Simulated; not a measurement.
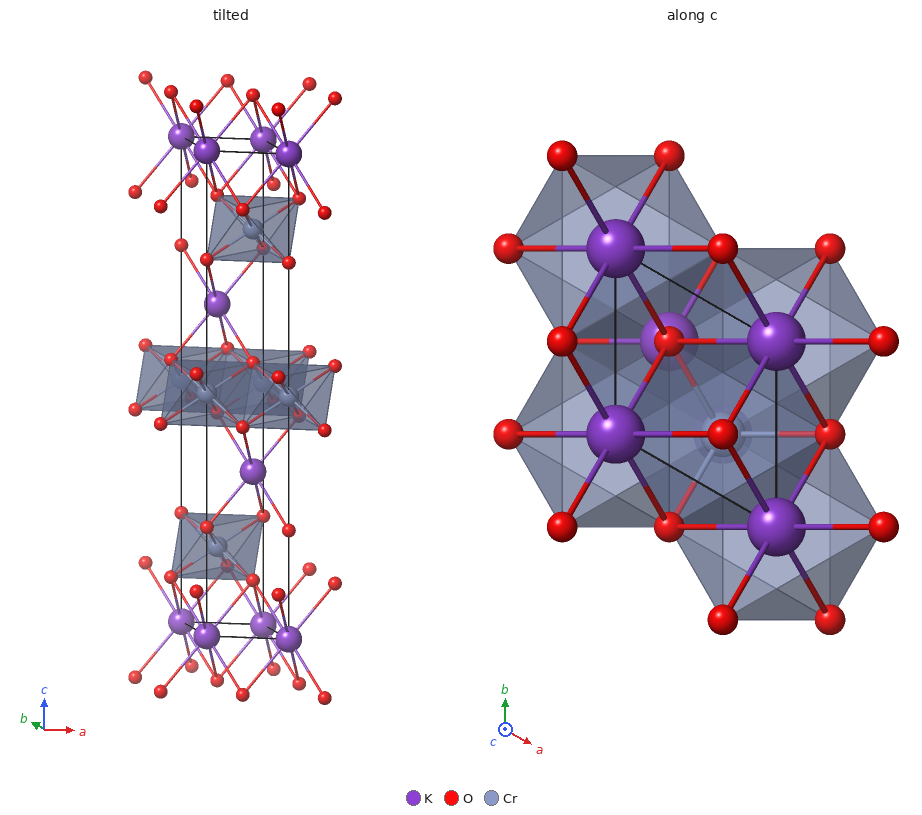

Crystal structure, polyhedral style, seen slightly off an axis and along the c axis. The parallelepiped is the conventional unit cell. A few atoms beyond the faces are included. Cell: a = 3.05 Å, b = 3.05 Å, c = 17.96 Å, α = 90.00°, β = 90.00°, γ = 120.00°.

What is drawn is a structure as deposited in the Crystallography Open Database, scaled to 101.1 % of the listed volume; it hasn't been relaxed. The program was used for an electronic-structure calculation on it.

Question: What structure is drawn here?

Answer: The solid is KCrO₂. The symmetry is that of R-3m (No. 166), on a rhombohedral (trigonal R) lattice. The cell comprises 3 formula units: 3 K, 3 Cr, 6 O. The polyhedra are CrO6 octahedra; they share edges. K bonds to six O at about 2.6 Å. Around each O lie three Cr and three K in a distorted octahedral arrangement (about 2.0 Å to Cr, 2.6 Å to K). Each Cr is bonded to six O in a distorted octahedral arrangement at about 2.0 Å. Not all metal-metal contacts are counted. With all bonds counted the structure is a three-dimensional framework. Leaving out the bonds to K, what remains is CrO2 layers parallel to (001).

The calculation used an electronic-structure code, DFT, PAW plane waves, r2SCAN+U, with 500 eV cutoff, k-points about 0.34 Å⁻¹ apart, Fermi-Dirac smearing of 0.1 eV, U_eff = 2.80 eV on Cr d, collinear spins.

Question: Which atoms carry magnetic moments in this run, and how do they order?

Answer: The state reached is antiferromagnetic. Sizes: Cr 2.5 μB; net moment 0.0 μB in the run's cell of 8 atoms.

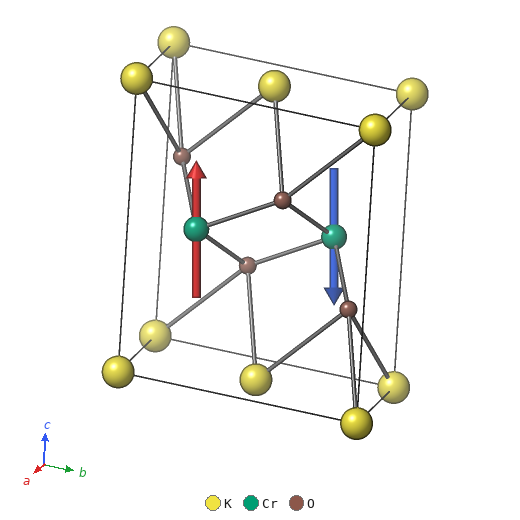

Site moments above 0.25 μB as arrows, small induced ones on non-metal atoms left out (red along the largest or up, blue against, purple across). The run's cell of 8 atoms is drawn in a reduced setting, so axes and origin can differ from the first picture.

Question: What is the band gap, if any?

Answer: An insulator at this level, with a gap of 3.90 eV on the k-mesh.

Question: What net charge does each kind of atom have (Bader)?

Answer: K +0.81 e; Cr +1.86 e; O -1.34 e.

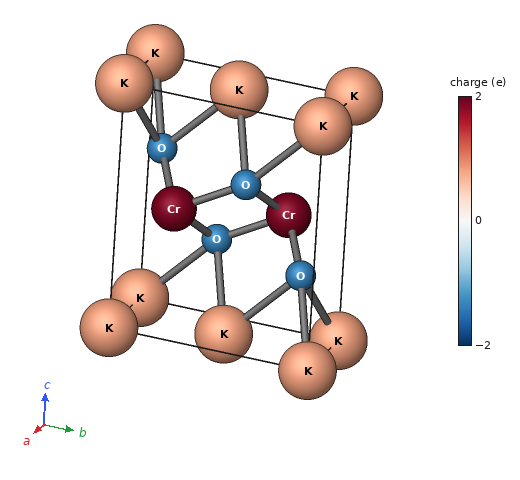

The atoms coloured by those charges. The run's cell of 8 atoms is drawn in a reduced setting, so axes and origin can differ from the first picture.

Question: Does this geometry sit at a stationary point of the energy?

Answer: No. The largest force is 0.07 eV/Å, on O. The pressure is -0.1 GPa, close to zero. The stress isn't hydrostatic: its largest component is 0.8 GPa in size.

Time and hardware: the run behind this (8 atoms in its input) took 3.7 min on one thread (processor not recorded). The program was a development build.
